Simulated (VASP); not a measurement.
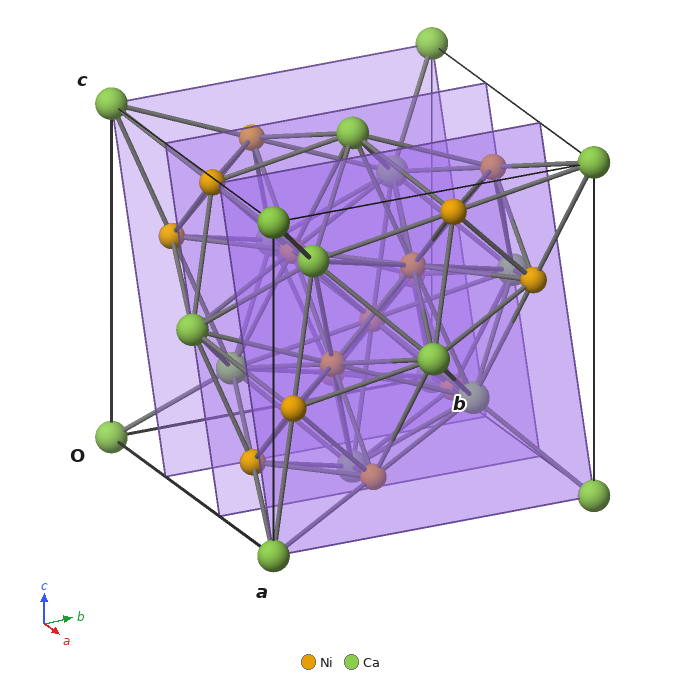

Crystal: CaNi2, coordinates from a relaxation with VASP Kohn-Sham DFT of a periodic cell, BLYP, VASP PAW PBE potentials, recommended in VASP 6.6.1. Every member of one family of equally spaced planes, hx + ky + lz = a whole number, that cuts the unit cell is shaded (one member passes through the origin O, touching the cell only at an edge or corner). Geometry calculated from the standardised cell; symmetry tolerance 0.002 Å.

a = 7.305 Å, b = 7.305 Å, c = 7.305 Å, α = 90.00°, β = 90.00°, γ = 90.00°.

### Which (hkl) family is drawn?

(3 0 1); the opposite sign names the same planes. The member next to the origin meets the axes a at 1/3, b never, c at 1.

### What is the spacing?

d = 2.310 Å.

### Which atoms of the cell lie in these planes (within 0.03 Å)?

4 of the 8 Ca, 4 of the 16 Ni.

### The space group is Fd-3m (No. 227, origin choice 1). How many reflections hkl are equivalent to this one (itself included), and does it occur?

24 reflections are equivalent in the Laue class m-3m. The reflection is systematically absent, by the centring.

Cost: the BLYP cell relaxation behind this (6 atoms in its input) took 9.7 min of wall time on one MPI rank of AMD EPYC 9R45 (Zen 5). Command: `mpirun -np 1 vasp_std > vasp.out`. The host was shared, so the time is rough.
